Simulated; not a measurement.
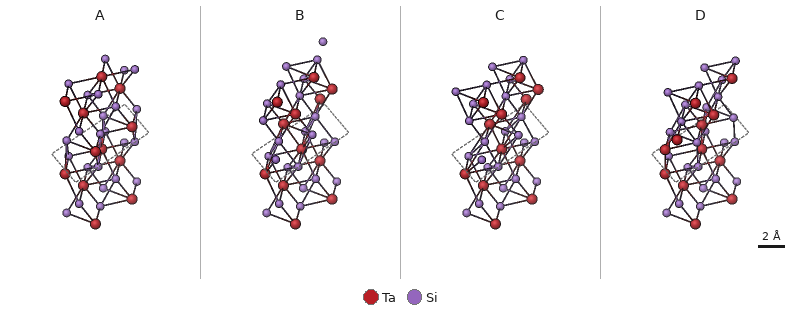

Frames of a one-coordinate scan of solid TaSi2 (P6_422). A ball-and-stick model of the layers on both sides of the dashed plane, seen obliquely from above.

These are results of DFT PBEsol, scalar-relativistic, plane waves, PAW, not measurements. Settings: plane-wave cutoff 420 eV; k-point mesh 9 × 9 × 3; occupations gaussian; smearing width 0.15 eV; no spin polarisation. Energies (free energies at the smearing named) are counted from the relaxed crystal.

Question: What is being scanned?

Answer: The crystal above a cut along the (0 0 1) plane of the conventional cell (between a plane of Si/Ta below and one of Si/Ta above, 2.19 Å apart) is slid rigidly by fractions of an in-plane lattice vector 4.76 Å long (a generalised stacking fault). In the frames the slip is 0.00 (A), 0.20 (B), 0.30 (C), 0.50 (D). One cut stands in each cell, which starts 13.1 Å high; nothing is relaxed, and the dashed outline marks the cut. Their energies are 0 mJ/m², 1636 mJ/m², 2914 mJ/m², 4716 mJ/m².

Run times: 6 of the runs behind this (PBEsol single point; inputs of 18 atoms) needed 17 to 66 s of wall time each (median 45 s), on 2 threads of Intel Xeon Platinum 8559C (Emerald Rapids). The hosts were shared with other jobs. The program was a development build.
